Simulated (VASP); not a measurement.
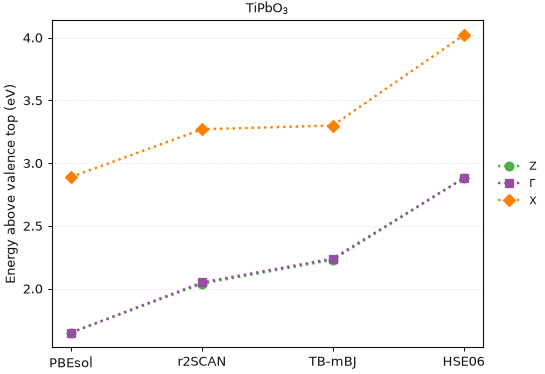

Lowest conduction level at each named k point, counted from the valence-band top at X, by several methods on one cell of TiPbO$_{3}$, space group P4mm, 5 atoms in the cell; a = 3.877 Å, c = 4.177 Å (tetragonal axes). All runs are without spin-orbit coupling and carry no moments.

> Does HSE06 shift these levels rigidly from PBEsol?

The shifts are +1.23 eV at Z, +1.23 eV at Γ and +1.13 eV at X, and at points that aren't plotted +1.31 eV (M), +1.32 eV (R) and +1.31 eV (A): over the named points that both runs hold, a spread of 0.19 eV on a mean of 1.25 eV, so one shift describes them only roughly.

> How do the methods rank at Z?

From low to high: PBEsol 1.65, r2SCAN 2.04, TB-mBJ 2.23, HSE06 2.88 eV.

| method | program | Z (eV) | Γ (eV) | X (eV) |
| --- | --- | --- | --- | --- |
| PBEsol | VASP | 1.65 | 1.65 | 2.89 |
| r2SCAN | VASP | 2.04 | 2.05 | 3.27 |
| TB-mBJ | VASP | 2.23 | 2.24 | 3.30 |
| HSE06 | VASP | 2.88 | 2.88 | 4.02 |

Settings. PBEsol: VASP PAW PBE potentials, release 64 (Ti_sv, Pb_d, O), 8×8×8 k mesh, 600 eV cutoff, Gaussian smearing of 0.03 eV (VASP). r2SCAN: VASP PAW PBE potentials, release 64 (Ti_sv, Pb_d, O), 8×8×8 k mesh, 520 eV cutoff, Gaussian smearing of 0.03 eV (VASP). TB-mBJ: VASP PAW PBE potentials, release 64 (Ti_sv, Pb_d, O), 8×8×8 k mesh, 520 eV cutoff, Gaussian smearing of 0.03 eV (VASP). HSE06: VASP PAW PBE potentials, release 64 (Ti_sv, Pb_d, O), 4×4×4 k mesh, 520 eV cutoff, Gaussian smearing of 0.03 eV (VASP 6.6.1).

The PAW data sets were made with another functional. Spin-orbit coupling is left out, which matters for Pb. r2SCAN, TB-mBJ and HSE06: the cell was relaxed beforehand with PBEsol. PBEsol: the cell was derived from a database entry in an earlier step, so it needn't be the measured one. TB-mBJ: this is a model potential built to give gaps, with no total energy. HSE06: the k mesh is thin for exact exchange.

Wall times with 5 atoms in the input: TB-mBJ band structure, 3.5 min on 2 MPI ranks; r2SCAN band structure, 4.1 min on 2 MPI ranks; PBEsol cell relaxation, 4.6 min on 2 MPI ranks; HSE06 band structure, 12 min on 4 MPI ranks. They ran on various Intel Xeon processors. Launch command of the longest: `mpirun -np 4 vasp_std > vasp.out`. Each time covers all that its run computed. The hosts were shared with other jobs, which can slow a run.
